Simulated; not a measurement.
System: InTe, space group Fm-3m (No. 225).

The given structure:
```cif
data_structure
_symmetry_space_group_name_H-M 'P 1'
_symmetry_Int_Tables_number 1
_cell_length_a 4.0800
_cell_length_b 4.0800
_cell_length_c 4.0800
_cell_angle_alpha 60.000
_cell_angle_beta 60.000
_cell_angle_gamma 60.000
_cell_volume 48.03
loop_
_atom_site_label
_atom_site_type_symbol
_atom_site_fract_x
_atom_site_fract_y
_atom_site_fract_z
_atom_site_occupancy
In1 In 0.00000 0.00000 0.00000 1
Te1 Te 0.50000 0.50000 0.50000 1
```

One of the inputs:
```
crystal:
  lattice:
    - [0.0, 2.894584788, 2.894584788]
    - [2.894584788, 0.0, 2.894584788]
    - [2.894584788, 2.894584788, 0.0]
  atoms:
    - { symbol: In, position: [0.0, 0.0, 0.0] }
    - { symbol: Te, position: [0.5, 0.5, 0.5] }
kpoints:
  mp_grid: { grid: [10, 10, 10] }
scf:
  occupations: { method: fermi_dirac, width: 0.03 }
hamiltonian:
  xc: pbesol
  pseudopotentials: { kind: paw }
output:
  forces: true
  stress: true
  eigenvalues: true
  efg: { contact_densities: true }
```

Command:
```bash
dft run input.yaml --threads 1 --pin off --max-ram 3072MiB --backend cpu --events-out ev --progress --plain --runs-dir out
```

Calculation: periodic Kohn-Sham DFT of a crystal at fixed atoms, scaled to the stated factor times the given cell; pressure positive in compression. Level: PBEsol.

- method: frozen-core PAW
- relativity: scalar
- k mesh: 10×10×10
- occupations: Fermi–Dirac
- smearing width: 0.03 eV
- wave cutoff: 420 eV
- PAW set: soft_2

V(given) is 24.01 Å³/atom.

What does the calculation give for the pressure against V/V(given)? The V/V(given) takes the values 0.94, 0.96, 0.98, 0.99, 1.01, 1.02, 1.04, 1.06.

The pressure falls from 23.9 GPa at V/V(given) 0.94 to 9.5 GPa at 1.06.

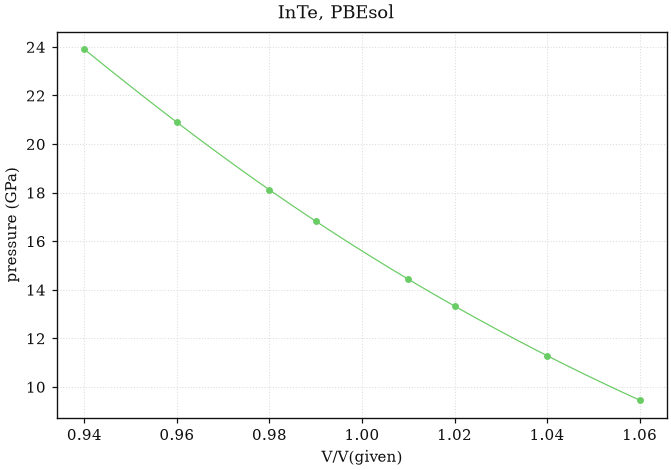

Limits of the calculation: PAW files made with PBE; no spin-orbit coupling on heavy atoms; the volumes run don't bracket the minimum of the energy, so any equilibrium value is extrapolated.

Run times: 8 timed runs behind this (inputs of 2 atoms) needed 2.9 to 4.8 s of wall time each (median 4.2 s), on one thread of Arm Neoverse V2 or Intel Xeon 6975P-C (Granite Rapids). The hosts were shared with other jobs. The program was a development build.
